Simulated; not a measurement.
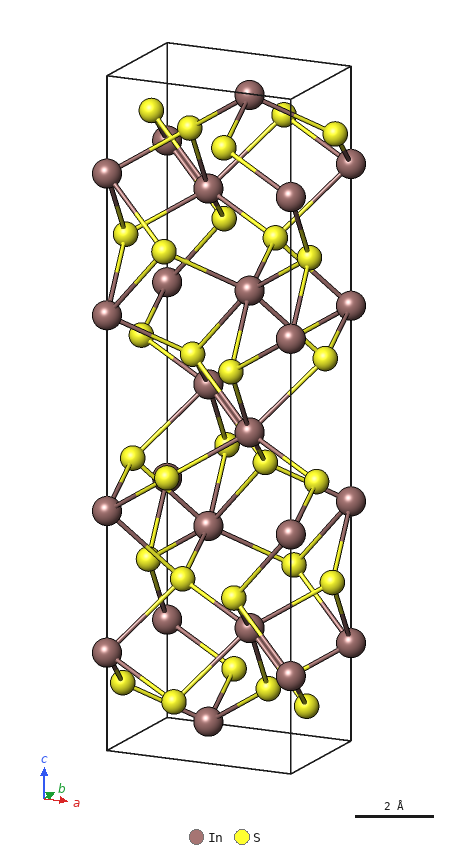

The crystal in a ball-and-stick representation, seen slightly off an axis. One conventional unit cell is framed, with atoms on its boundary repeated. Cell: a = 6.54 Å, b = 6.54 Å, c = 17.51 Å, α = 90.00°, β = 90.00°, γ = 120.00°.

This is a structure as deposited in the Crystallography Open Database, scaled to 98.9 % of the listed volume, not relaxed. It was run through an electronic-structure code as a DFT input.

> What can be read from this drawing?

Formula: In₂S₃. The lattice is rhombohedral (trigonal R) and the space group R-3c (No. 167). In terms of structure types, this is corundum. One cell contains 12 In, 18 S, 30 atoms in all. Each In atom has six S in a distorted octahedral arrangement at about 2.5 to 2.7 Å around it. Each S has four In at about 2.5 to 2.7 Å. The bonds build a three-dimensional framework.

Electronic-structure method: unnamed code, DFT, PAW plane waves, r2SCAN. Parameters: an energy cutoff of 500 eV, k-points about 0.23 Å⁻¹ apart, cold smearing of 0.061 eV, no spin polarisation.

> Classify it as metallic or gapped, with the value.

A semiconductor at this level, with a gap of 1.24 eV on the k-mesh.

> Predict the Bader charges.

In +1.47 e; S -0.98 e.

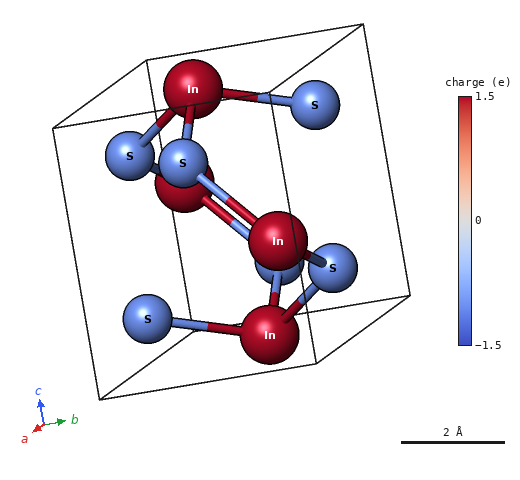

The atoms coloured by those charges. The run's cell of 10 atoms is drawn in a reduced setting, so axes and origin can differ from the first picture.

> Is the structure in equilibrium?

No. The largest force is 0.68 eV/Å, on S. The pressure is 3.0 GPa, so the cell would expand.

Run time: the run behind this (10 atoms in its input) took 3.7 min on one thread (processor not recorded). The program was a development build.
